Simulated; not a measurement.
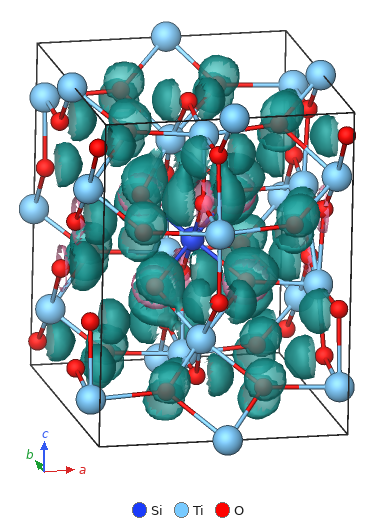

Si on a titanium site in TiO2 (48-site supercell, charge +1 at the neutral defect's positions). Change of density from the neutral defect, for each electron removed, positive where density is lost: teal surfaces at +0.004 and pink ones at −0.004 1/Å³, in the supercell (defect at the centre) seen slightly off an axis (the regions close to the nuclei are left out). Cores are masked to 0.8 Å (Si), 1.0 Å (Ti) and 0.6 Å (O).

Host space group Imma; k mesh 2×2×2, Gaussian smearing of 0.05 eV; spin-polarised; the charge is compensated by a uniform background, with no correction for the cell's size. The host cell comes from a database of computed structures, not from a measurement. Periodic copies of the defect are only 6.6 Å apart, so its states may overlap. The defect started at one place with small seeded moments; other sites and spin states weren't tried.

Computed with an electronic-structure code, DFT PBE, scalar-relativistic, plane waves, PAW.

In a PAW calculation such maps are meaningful between the atoms, not at the nuclei.

Q: Where does the charge come from or go?

A: The map is the change of the whole density, so it holds the host's screening as well as the carrier: under 10 % of it stands above the even share that like atoms far from the site hold, and about 20 % lies on the seven atoms within 1.9 Å of the site, out of 48.
Shares are sums over atomic cells sized by the Bader volumes.
Semilocal functionals spread out holes in oxides and halides, where they can trap themselves on one or two anions.
Neither charge state keeps a moment in this calculation; in the one with an odd electron count both spins share partly filled bands, which isn't shown to be the ground state.
The charged cell has no gap at its Fermi level and the moment changes by less than the charge: the charge is exchanged largely with partly filled bands or levels, so in this small cell it isn't a clean charge state of the defect, whatever the isolated defect does.

Run times: 4.3 min (charged defect), 23 s (perfect supercell) and 4.1 min (neutral defect), on 4 threads of Arm Neoverse V1 (shared host).
